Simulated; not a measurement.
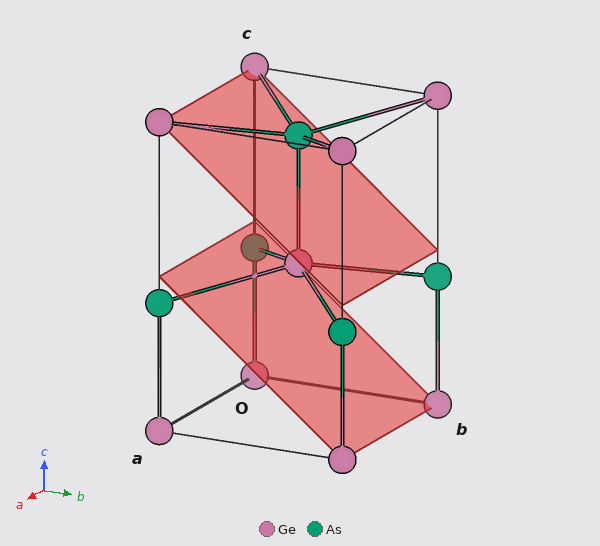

Crystal: GeAs, a calculation's input that goes back to an entry of the Crystallography Open Database (an earlier step may have relaxed or displaced it). Every member of one family of equally spaced planes, hx + ky + lz = a whole number, that cuts the unit cell is shaded (one member passes through the origin O, touching the cell only at an edge or corner). The drawing is computed from the coordinates (standard cell, symmetry found to 0.002 Å).

a = 3.715 Å, b = 3.715 Å, c = 5.832 Å, α = 90.00°, β = 90.00°, γ = 90.00°.

### Index the planes.

(0 1 2); the opposite sign names the same planes. The member next to the origin meets the axes a never, b at 1, c at 1/2.

### What is the spacing?

d = 2.294 Å.

### Which atoms of the cell lie in these planes (within 0.03 Å)?

1 of the 2 Ge.

### The space group is No. 107, I4mm. How many reflections hkl are equivalent to this one (itself included), and does it occur?

8 reflections are equivalent in the Laue class 4/mmm. The reflection is systematically absent, by the centring.

Time and hardware: the PBEsol single point behind this (2 atoms in its input) needed 33 s of wall time on one thread (processor not recorded). The program was a development build.
